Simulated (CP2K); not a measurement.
# Energy of TiS along an even scaling of the cell

System: TiS (P-6m2, 2 atoms in the cell).
Method: Kohn-Sham DFT of a periodic cell, PBE, GTH-PBE with UZH-TZVP basis, no spin polarisation (CP2K 2026.2).

The 6 runs differ only in the geometry, by an even scaling of the cell at fixed fractional positions. The structure derives from a Materials Project entry.

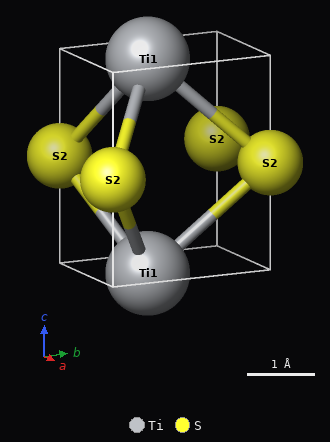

Figure 1. The structure of run 4 (ball-and-stick view of the cell of the calculation, seen slightly off an axis; atoms are numbered from 1 in the order of the input).

**Input of run 4**
```
&GLOBAL
  PROJECT tis_eos
  RUN_TYPE ENERGY_FORCE
  PRINT_LEVEL LOW
&END GLOBAL
&FORCE_EVAL
  METHOD QS
  STRESS_TENSOR ANALYTICAL
  &DFT
    BASIS_SET_FILE_NAME BASIS_MOLOPT_UZH
    POTENTIAL_FILE_NAME POTENTIAL_UZH
    WFN_RESTART_FILE_NAME previous-RESTART.kp
    &MGRID
      CUTOFF 450
      REL_CUTOFF 60
      NGRIDS 4
    &END MGRID
    &QS
      METHOD GPW
      EPS_DEFAULT 1.0E-10
    &END QS
    &KPOINTS
      SCHEME MONKHORST-PACK 9 9 8
      GAMMA_CENTERED T
      SYMMETRY T
      SYMMETRY_BACKEND SPGLIB
    &END KPOINTS
    &SCF
      SCF_GUESS RESTART
      EPS_SCF 1.0E-6
      MAX_SCF 100
      ADDED_MOS 13
      CHOLESKY OFF
      EPS_EIGVAL 1.0E-7
      &DIAGONALIZATION ON
        ALGORITHM STANDARD
      &END DIAGONALIZATION
      &MIXING ON
        METHOD BROYDEN_MIXING
        ALPHA 0.4
        BETA 1.5
        NBUFFER 8
      &END MIXING
      &SMEAR ON
        METHOD FERMI_DIRAC
        ELECTRONIC_TEMPERATURE [K] 580.226
      &END SMEAR
    &END SCF
    &XC
      &XC_FUNCTIONAL PBE
      &END XC_FUNCTIONAL
    &END XC
    &PRINT
      &KPOINTS ON
      &END KPOINTS
      &MULLIKEN ON
      &END MULLIKEN
      &MO ON
        ENERGIES T
        OCCUPATION_NUMBERS T
        &EACH
          QS_SCF 0
        &END EACH
        ADD_LAST NUMERIC
      &END MO
    &END PRINT
  &END DFT
  &SUBSYS
    &CELL
      ABC 3.2888083047 3.2888083047 3.2383677780
      ALPHA_BETA_GAMMA 90.0000000000 90.0000000000 120.0000000012
      PERIODIC XYZ
    &END CELL
    &COORD
      SCALED
      Ti  0.6666666667 0.3333333333 0.0000000000
      S   0.0000000000 0.0000000000 0.5000000000
    &END COORD
    &KIND Ti
      BASIS_SET TZVP-MOLOPT-PBE-GTH-q12
      POTENTIAL GTH-PBE-q12
    &END KIND
    &KIND S
      BASIS_SET TZVP-MOLOPT-PBE-GTH-q6
      POTENTIAL GTH-PBE-q6
    &END KIND
    &PRINT
      &ATOMIC_COORDINATES ON
      &END ATOMIC_COORDINATES
      &CELL ON
      &END CELL
    &END PRINT
  &END SUBSYS
  &PRINT
    &FORCES ON
    &END FORCES
    &STRESS_TENSOR ON
    &END STRESS_TENSOR
  &END PRINT
&END FORCE_EVAL
```

Command:
```bash
OMP_NUM_THREADS=1 cp2k.psmp -i tis_eos.inp -o tis_eos.out
```

Lattice vectors (Å) and fractional positions of run 4:
```
   3.288808    0.000000    0.000000
  -1.644404    2.848192    0.000000
   0.000000    0.000000    3.238368
Ti  0.666667  0.333333  0.000000
S   0.000000  0.000000  0.500000
```

Run 2 has the same physical settings and fractional positions; its lattice vectors (Å) are:
```
   3.223014    0.000000    0.000000
  -1.611507    2.791212    0.000000
   0.000000    0.000000    3.173583
```

**Results, with one run withheld**

```tsv
run	volume per atom (Å³)	free energy per atom, from the lowest run given (meV)	pressure (GPa)
1	13.978	30.64	11.15
2	14.275	?	?
3	14.572	3.20	3.89
4	15.167	0.00	−1.96
5	15.465	5.99	−4.45
6	15.762	16.35	−6.68
```

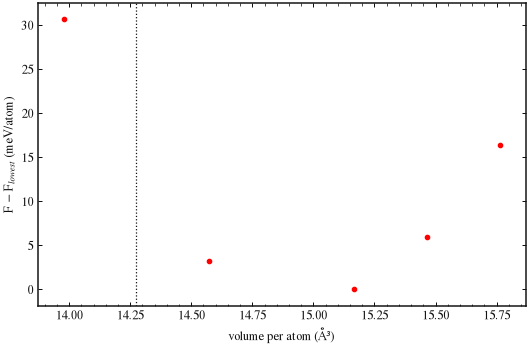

Figure 2. Free energy per atom of the runs given; the dotted line marks run 2.

Fit the runs given and predict run 2.

A cubic polynomial in V^(−2/3) (the Birch–Murnaghan form), fitted to the 5 runs given, misses them by at most 0.01 meV per atom. With x = V^(−2/3) − 0.16467 Å⁻², it reads F = −1.3254 − 95.111 x + 5.5101e+05 x² + 7.3862e+05 x³ (meV per atom). At run 2 it gives 13.56 meV per atom, and the run itself gives 13.55. The slope of the fit gives a pressure −dF/dV of 7.33 GPa there, and the run prints 7.33 GPa. The fit has its minimum at 14.953 Å³ per atom, where V d²F/dV² gives 143 GPa. Cell shape and fractional positions are held, so this is the stiffness under even scaling; the relaxed bulk modulus wasn't computed.

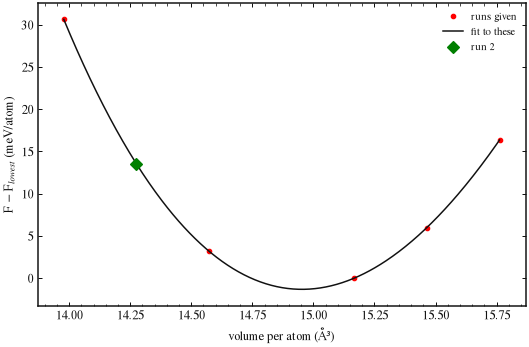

Figure 3. The fit and the withheld run.

**Some lines of the output (run 2)**
```
[...]
 CELL| Volume [angstrom^3]:                                            28.549926
 CELL_REF| Volume [angstrom^3]:                                        28.549926
                        Smear method:                                FERMI_DIRAC
  Step     Update method      Time    Convergence         Total energy    Change
  Fermi energy:                                                 0.43413647429556
  Total energy:                                               -68.38734547661261
  Total energy (extrapolated to T->0):                        -68.38729400227169
 MO| E(Fermi):            0.434136 a.u.         11.813454 eV
 MO| Band gap:            0.103088 a.u.          2.805156 eV
```

Timing: 6 timed runs behind this (PBE single point; inputs of 2 atoms) took 49 to 71 s of wall time each (median 59 s), on one thread of Arm Neoverse V1. The hosts were shared with other jobs, which can slow a run.
